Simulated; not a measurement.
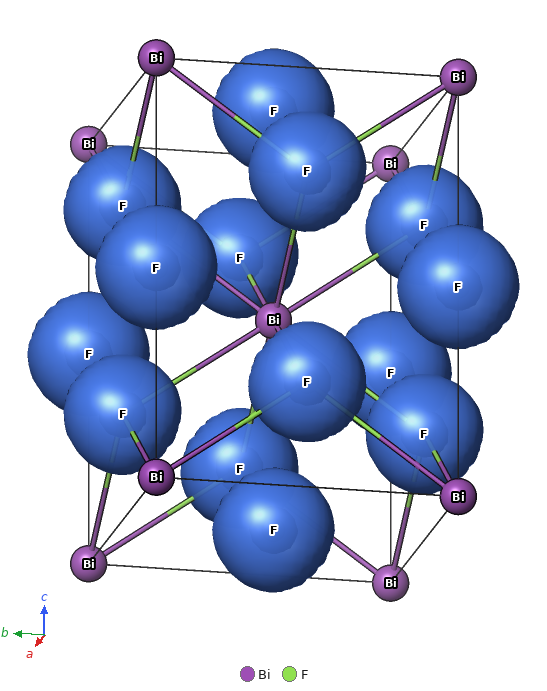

*BiF$_{3}$. Isosurface of the ELF at 0.7 (blue), seen at an oblique angle. Only the valence region is drawn (cores and ρ < 0.01 e/Å³ removed). Sticks mark near contacts.*

Space group Imm2; changed on purpose from its base cell (atom 3 (F) moved +0.017 A along Cartesian [1 0 0]).

All numbers below come from an electronic-structure code, DFT PBE+D3(BJ), scalar-relativistic, plane waves, PAW.

Q: Identify the bonds, lone pairs and shells in this picture.

A: The ELF exceeds this value in six regions wrapped around F (the valence shell of each), counted in one cell of 8 atoms. Any copies at cell faces, edges or corners count once.

Values along the shortest contacts:
Bi–F (2.48 Å): the ELF is about 0.15 at the midpoint: no localised pair shows between them.

Q: Does the calculation make it a metal, or give it a gap?

A: It is gapped, with a Kohn–Sham gap of 4.1 eV on the k-point mesh (the band edges may lie off the mesh, which would make the gap smaller).

The PBE+D3(BJ) single point behind this (4 atoms in its input) took 11 s of wall time on one thread of Arm Neoverse V2, with a peak memory of 0.38 GiB. The host was shared with other jobs. The program was a development build.
